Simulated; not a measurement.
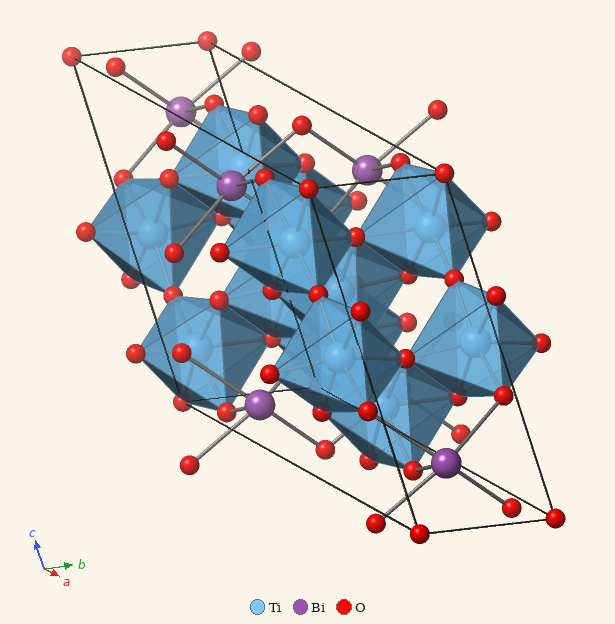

The image is a polyhedral drawing of a crystal, viewed slightly off an axis. One conventional unit cell is framed, with atoms on its boundary repeated. Some neighbours outside the box are added.

Unit-cell dimensions: a = 14.64 Å, b = 3.80 Å, c = 10.15 Å, α = 90.00°, β = 132.59°, γ = 90.00°.

The composition is Ti₄Bi₂O₁₁.

Which Bravais lattice does it have?

Base-centred monoclinic.

What is the coordination of Bi?

Five O at about 2.2 to 2.5 Å. Some metal-metal contacts may not be counted.

What are the neighbours of Ti?

Each Ti has six O at about 1.8 to 2.2 Å. Some metal-metal contacts may not be counted.

Does the bonding give isolated units, chains, sheets or a framework?

The bonds build a three-dimensional framework.

The model was built from a structure as deposited in the Crystallography Open Database. The atoms were relaxed in a fixed cell with the program, DFT, PBE, plane-wave PAW, scalar-relativistic.

Time and hardware: the run behind this (17 atoms in its input) took 53 s of wall time on 4 threads of Arm Neoverse V1, with a peak memory of 0.99 GiB. The host was shared, and the program was a development build.
